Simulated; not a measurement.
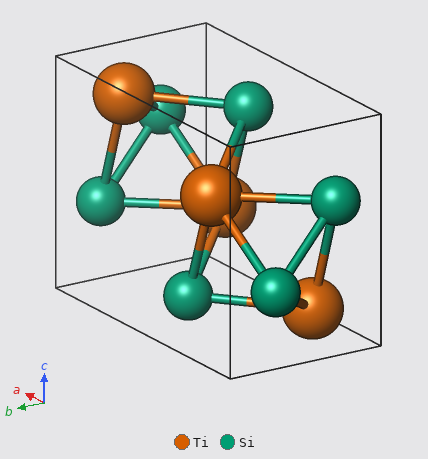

This ball-and-stick model is shown from a general direction. The edges of the conventional unit cell are marked.

TiSi, space group Pnma (No. 62), a = 6.50 Å, b = 3.64 Å, c = 4.99 Å, α = 90.00°, β = 90.00°, γ = 90.00°.

Theory: DFT r2SCAN, scalar-relativistic, plane waves, PAW. Numerical settings: plane-wave cutoff 500 eV, k-points on a 6×12×8 grid, Gaussian smearing of 0.15 eV, no spin polarisation.

> Predict the gap.

No gap: in this calculation bands cross the Fermi level.

> Would the cell expand or shrink if it could?

The computed pressure is 0.0 GPa, close to zero.

The initial geometry was a structure listed in the Materials Project. Earlier steps of the study, as a rule a relaxation of our own, may have changed the cell and positions, so they can lie some per cent off the listed ones. It was run through an electronic-structure code as a DFT input.

A run of the r2SCAN single point behind this (8 atoms in its input) took 45 s on 2 threads of Intel Xeon Platinum 8488C (Sapphire Rapids), with a peak memory of 1 GiB. The host was shared with other jobs. The program was a development build.
